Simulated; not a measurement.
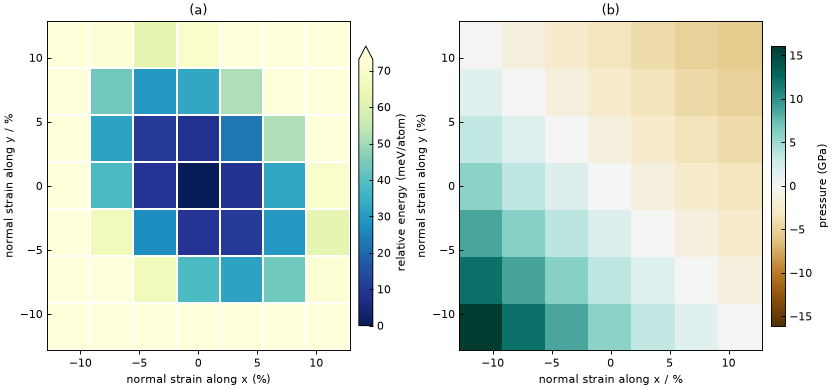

MgCdTe2 (P-4m2, No. 115; 4 atoms in the cell). The energy is mapped over two homogeneous strains (x along [1 0 0], y along [0 1 0], z along [0 0 1] of the conventional cell). First axis: normal strain along x. Second axis: normal strain along y. Relaxed at each point: the atoms inside the fixed cell. The scan uses a 7 × 7 grid; 28 points were computed and 21 follow by symmetry. Points are written as (first, second). Energies are in meV/atom, from the lowest grid point. Method: DFT LDA, scalar-relativistic, plane waves, PAW. Settings: cutoff 520 eV, k-mesh 6×6×4 in the order of the run's cell vectors, gaussian smearing 0.05 eV, no spin polarisation.

Panel (a) is the energy and panel (b) the computed pressure on the same grid.

Drawn: one coloured cell a grid point, one colour for all values above the top of the scale.

How does the pressure vary over the map, and what is it at the lowest grid point?

It runs from −5.6 GPa at (11.0 %, 11.0 %) to 16.1 GPa at (−11.0 %, −11.0 %). At the lowest grid point, (0.0 %, 0.0 %), it is 0.0 GPa.

Cost: the run behind this (4 atoms in its input) took 12 min of wall time on one thread of AMD EPYC 9R45 (Zen 5). The command was `dft run input.yaml --threads 1 --pin off --max-ram 2048MiB --backend cpu --events-out ev --progress --plain --runs-dir out`. The host was shared with other jobs. The program was a development build.
